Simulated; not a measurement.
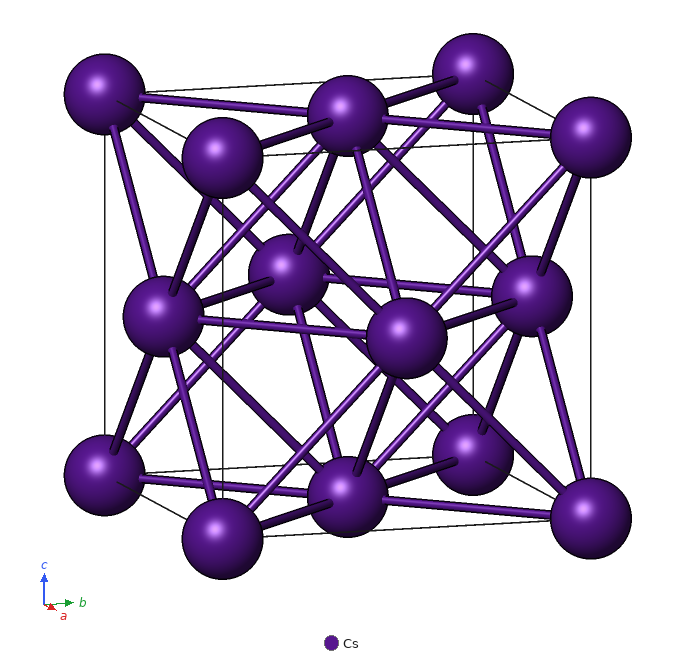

View slightly off an axis, drawn as a ball-and-stick model. One conventional unit cell is framed, with atoms on its boundary repeated.

The lattice constants are a = 8.052 Å, b = 8.052 Å, c = 8.052 Å, α = 90.00°, β = 90.00°, γ = 90.00°.

Q: What is the cell content?

A: 4 (caesium), counting shared atoms by their share.

Q: To which lattice type does it belong?

A: Face-centred cubic.

Q: What space-group symmetry does the structure have?

A: Fm-3m (No. 225), with Cs on 4a.

Q: Which known structure type is this?

A: Face-centred cubic (Cu type).

Q: How do the bonded atoms link up through the crystal?

A: The bonds build a three-dimensional framework.

The structure comes from a structure listed in the Materials Project. The cell was then strained or its atoms displaced on purpose. The program was used for an electronic-structure calculation on it.

The run behind this took 3.1 s (wall time) on one thread (processor not recorded). The program was a development build.
